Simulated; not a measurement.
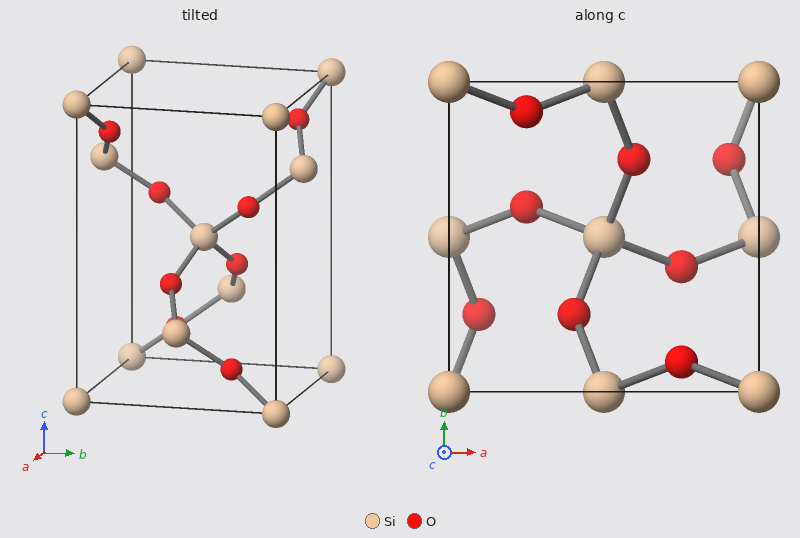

View slightly off an axis and along the c axis, drawn as a ball-and-stick model. The frame is the conventional unit cell; atoms at its boundary are shown with their periodic copies.

Summary of the structure:

Formula: SiO2. Symmetry: I-42d (No. 122), body-centred tetragonal lattice. One cell contains 4 Si, 8 O, 12 atoms in all. Around each Si lie four O in a tetrahedral arrangement. O sits among two Si in a bent arrangement. The bonds build a three-dimensional framework.

Source of the structure: a structure listed in the Materials Project. Earlier steps of the study may have refined or changed the cell and positions. It went into a calculation with the program.

Timing: the PBEsol single point behind this (24 atoms in its input) took 1.2 s of wall time on 8 threads of Arm Neoverse V1, with a peak memory of 0.49 GiB. The host was shared, and the program was a development build.
